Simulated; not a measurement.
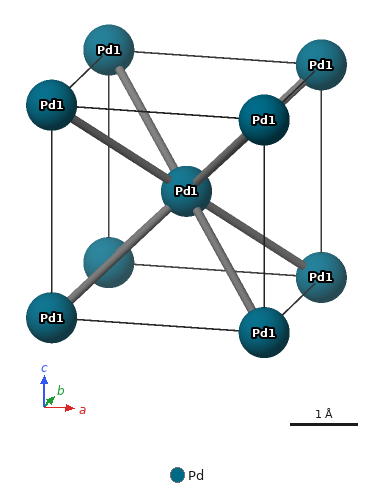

**Figure 1.** The structure as given in the input (ball-and-stick view of the cell 2 times as large as that of the calculation, set on its symmetry axes, seen slightly off an axis; atoms are numbered from 1 in the order of the input). Near neighbours in the crystal (not all of them lie inside the picture): Pd has 8 Pd at 2.86 Å.

## Pd: a changed input and its effect

System: Pd (Im-3m, 1 atom in the cell).
Method of the first run: DFT PBEsol, scalar-relativistic, plane waves, PAW, no spin polarisation.

The structure derives from a Materials Project entry. Text and figures count atoms from 1; the logs count them from 0 in places.

## The input, the first run
```yaml
crystal:
  lattice:
    - [-1.6490869269, 1.6490869269, 1.6490869269]
    - [1.6490869269, -1.6490869269, 1.6490869269]
    - [1.6490869269, 1.6490869269, -1.6490869269]
  atoms:
    - { symbol: Pd, position: [0.0, 0.0, 0.0] }
basis:
  ecutwfc: 420
kpoints:
  mp_grid: { grid: [18, 18, 18] }
hamiltonian:
  xc: pbesol
scf:
  occupations: { method: gaussian, width: 0.1 }
output:
  forces: true
  stress: true
  eigenvalues: true
```

Launched with:
```bash
dft run input.yaml --threads 1 --pin off --max-ram 1331MiB --backend cpu --events-out ev --progress --plain --runs-dir out
```

Hardware: 1 thread of an x86-64 CPU, shared host.

## Output, shortened to warnings, some set-up lines, iterations and results (the first run)
```
Basis set: ecut = 420 eV, 369 PW (Γ), exchange–correlation on 40×40×40 points (8 copies of the dense FFT grid, shifted against one another)
Symmetry: 48 space group operations
k-points: 195 of 5832
Initial density: superposition of atomic densities (neutral atoms: chi_scale 0, normalization atom), corrected by the library's trained network
[...]
SCF iter   1: F=—  HF=-6906.308735 eV  |F-HF|=—  |Δ(HF+E_count)|=         —  Δρ=1.19e-2  dr2=2.45e-2  ethr=1.77e-3  ⟨swp⟩=5.0  Hψ=14531  notcnv=0
SCF iter   2: F=—  HF=-6906.302823 eV  |F-HF|=—  |Δ(HF+E_count)|=   5.91e-3  Δρ=2.42e-3  dr2=7.99e-4  ethr=1.36e-4  ⟨swp⟩=1.3  Hψ=4191  notcnv=0
SCF iter   3: F=—  HF=-6906.302624 eV  |F-HF|=—  |Δ(HF+E_count)|=   2.00e-4  Δρ=1.00e-3  dr2=1.03e-4  ethr=4.44e-6  ⟨swp⟩=1.1  Hψ=2605  notcnv=0
SCF iter   4: F=—  HF=-6906.302612 eV  |F-HF|=—  |Δ(HF+E_count)|=   1.20e-5  Δρ=2.08e-4  dr2=3.86e-6  ethr=5.73e-7  ⟨swp⟩=1.6  Hψ=3147  notcnv=0
SCF iter   5: F=—  HF=-6906.302611 eV  |F-HF|=—  |Δ(HF+E_count)|=   3.65e-7  Δρ=4.96e-5  dr2=3.04e-7  ethr=2.14e-8  ⟨swp⟩=2.8  Hψ=4387  notcnv=0
SCF iter   6: F=-6906.302611 eV  HF=-6906.302611 eV  |F-HF|=7.65e-10  |Δ(HF+E_count)|=   3.60e-8  Δρ=4.84e-6  dr2=1.87e-9  ethr=5.56e-10  ⟨swp⟩=4.8  Hψ=10322  notcnv=0
SCF 1 converged in 6 iterations: F = -6906.302611 eV  dr2 = 1.87e-9
SCF converged after 6 iterations
Free energy (F): -6906.302611 eV
Harris-Foulkes:  -6906.302611 eV  (|F-HF|=7.65e-10)
Internal energy: -6906.294127 eV  (E = F + TS)
E sigma→0 (E₀):  -6906.298369 eV
Entropy (-TS):   -0.008485 eV (-8.485 meV/atom)
Fermi energy:    14.939841 eV
--- Per-component energies (eV) ---
  E_band       = -212.351629
  E_kinetic    = 509.938662
  E_local      = -2019.882986  (includes V_loc(G=0)·N_el)
  E_nonlocal   = 220.068763
  E_hartree    = 807.821348
  E_xc         = -165.553985
  E_vxc        = -208.318387  (∫ρ·V_xc dr)
  E_paw        = -3685.020420  (= ΣΔE_a)
  E_vpaw       = -329.799960  (= ΣTr[D̂ρ^β])
  E_aug_tail   = 0.000216  (compensation charges beyond the density's cutoff)
  E_ewald      = -2573.968249
  E_core_change = 0.302524  (= ΣΔE_core)
  E_smearing   = -0.008485  (= −TS)
  E_closure    = 0.000000  (closes the sum)
  Σ components = -6906.302611   (vs F -6906.302611, Δ=0.00e0)
--- Forces (eV/Å), atoms counted from 1 ---
  atom   1  Pd     0.00000000    -0.00000000     0.00000000
  max |Σ_I F_I| component: 1.31e-31 eV/Å
--- Stress (GPa, compression-positive) ---
      -23.092927      -0.000000       0.000000
       -0.000000     -23.092927       0.000000
        0.000000       0.000000     -23.092927
  P = ⅓ Tr σ = -23.0929 GPa (-230.929 kbar)
```

The input of the second run differs as follows (lines with − go, lines with + come):
```diff
-    - [-1.6490869269, 1.6490869269, 1.6490869269]
-    - [1.6490869269, -1.6490869269, 1.6490869269]
-    - [1.6490869269, 1.6490869269, -1.6490869269]
+    - [-1.5928778811, 1.5928778811, 1.5692936661]
+    - [1.5928778811, -1.5928778811, 1.5692936661]
+    - [1.5928778811, 1.5928778811, -1.5692936661]
-  mp_grid: { grid: [18, 18, 18] }
+  mp_grid: { grid: [16, 16, 16] }
+  populations: true
```

Predict how the results change.

With the same functional and potentials, the second run lies 234.9 meV per atom lower (other lines of the input change too). The pressure goes from −23.09 to −13.00 GPa. The volume per atom goes from 17.94 to 15.93 Å³. The number of SCF iterations is the same. The irreducible k-points go from 195 to 349. The plane waves at Γ go from 369 to 321.

## Output, shortened to warnings, some set-up lines, iterations and results (the second run)
```
Basis set: ecut = 420 eV, 321 PW (Γ), exchange–correlation on 40×40×40 points (8 copies of the dense FFT grid, shifted against one another)
Symmetry: 16 space group operations
k-points: 349 of 4096
Initial density: superposition of atomic densities (neutral atoms: chi_scale 0, normalization atom), corrected by the library's trained network
[...]
SCF iter   1: F=—  HF=-6906.540531 eV  |F-HF|=—  |Δ(HF+E_count)|=         —  Δρ=9.37e-3  dr2=1.14e-2  ethr=1.77e-3  ⟨swp⟩=5.0  Hψ=26041  notcnv=0
SCF iter   2: F=—  HF=-6906.538395 eV  |F-HF|=—  |Δ(HF+E_count)|=   2.14e-3  Δρ=5.09e-3  dr2=3.14e-3  ethr=6.34e-5  ⟨swp⟩=2.7  Hψ=10290  notcnv=0
SCF iter   3: F=—  HF=-6906.537504 eV  |F-HF|=—  |Δ(HF+E_count)|=   8.91e-4  Δρ=1.48e-3  dr2=5.41e-5  ethr=1.74e-5  ⟨swp⟩=2.1  Hψ=6195  notcnv=0
SCF iter   4: F=—  HF=-6906.537536 eV  |F-HF|=—  |Δ(HF+E_count)|=   3.21e-5  Δρ=7.04e-5  dr2=2.43e-7  ethr=3.01e-7  ⟨swp⟩=1.9  Hψ=5981  notcnv=0
SCF iter   5: F=-6906.537537 eV  HF=-6906.537537 eV  |F-HF|=9.17e-9  |Δ(HF+E_count)|=   1.64e-7  Δρ=2.04e-5  dr2=2.04e-8  ethr=1.35e-9  ⟨swp⟩=2.5  Hψ=7551  notcnv=0
SCF iter   6: F=-6906.537537 eV  HF=-6906.537537 eV  |F-HF|=4.73e-11  |Δ(HF+E_count)|=   1.01e-8  Δρ=1.08e-6  dr2=6.62e-11  ethr=1.13e-10  ⟨swp⟩=1.2  Hψ=13665  notcnv=0
SCF 1 converged in 6 iterations: F = -6906.537537 eV  dr2 = 6.62e-11
SCF converged after 6 iterations
Free energy (F): -6906.537537 eV
Harris-Foulkes:  -6906.537537 eV  (|F-HF|=4.73e-11)
Internal energy: -6906.529760 eV  (E = F + TS)
E sigma→0 (E₀):  -6906.533648 eV
Entropy (-TS):   -0.007777 eV (-7.777 meV/atom)
Fermi energy:    17.702534 eV
--- Per-component energies (eV) ---
  E_band       = -169.177853
  E_kinetic    = 511.945504
  E_local      = -1856.188488  (includes V_loc(G=0)·N_el)
  E_nonlocal   = 219.627261
  E_hartree    = 747.549661
  E_xc         = -166.773796
  E_vxc        = -209.956031  (∫ρ·V_xc dr)
  E_paw        = -3684.923584  (= ΣΔE_a)
  E_vpaw       = -329.705369  (= ΣTr[D̂ρ^β])
  E_aug_tail   = 0.000208  (compensation charges beyond the density's cutoff)
  E_ewald      = -2678.069050
  E_core_change = 0.302524  (= ΣΔE_core)
  E_smearing   = -0.007777  (= −TS)
  E_closure    = 0.000000  (closes the sum)
  Σ components = -6906.537537   (vs F -6906.537537, Δ=0.00e0)
--- Forces (eV/Å), atoms counted from 1 ---
  atom   1  Pd     0.00000000    -0.00000000     0.00000000
  max |Σ_I F_I| component: 2.47e-32 eV/Å
--- Stress (GPa, compression-positive) ---
      -12.908867      -0.000000       0.000000
       -0.000000     -12.908867      -0.000000
       -0.000000      -0.000000     -13.185980
  P = ⅓ Tr σ = -13.0012 GPa (-130.012 kbar)
--- Löwdin populations: 1 site ---
  site symbol       q [e]
     0     Pd     17.3847
  spilling = 0.034184 (of n_electrons = 18.000000)
```

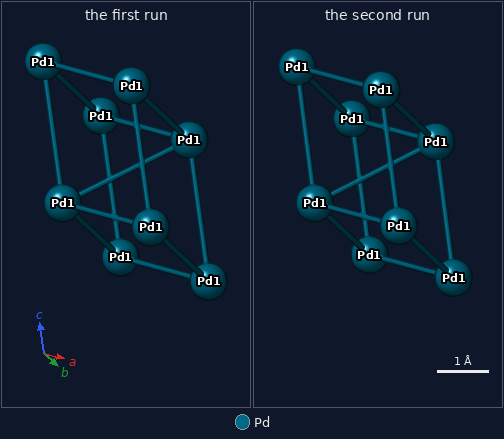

**Figure 2.** The two input geometries at one scale (ball-and-stick view of the cell of the calculation, seen at an oblique angle). The atoms keep their places relative to the cell (all moves are under 0.005 Å). Cell: a = b = c 2.856 → 2.745 Å (−3.9 %), α 109.5° → 109.1°, β 109.5° → 109.1°, γ 109.5° → 110.3°. Volume −11.2 %. Among the contacts that change: Pd1–Pd1 2.856 → 2.745 Å.

## The two runs side by side

```csv
quantity,the first run,the second run
outcome,converged,converged
free energy per atom (eV),−6906.3026,−6906.5375
"energy per atom, smearing taken to zero (eV)",−6906.2984,−6906.5336
gap on the mesh (eV),0.00,0.00
pressure (GPa),−23.09,−13.00
volume per atom (Å³),17.94,15.93
largest force (eV/Å),0.000,0.000
SCF iterations,6,6
irreducible k-points,195,349
plane waves at Γ,369,321
wall time (shared host),4.4 s,8.3 s
```

For the first run: The cell is under a tension of 23 GPa at this level, so it is not at its volume of zero pressure. For the second run: The cell is under a tension of 13.0 GPa at this level, so it is not at its volume of zero pressure.
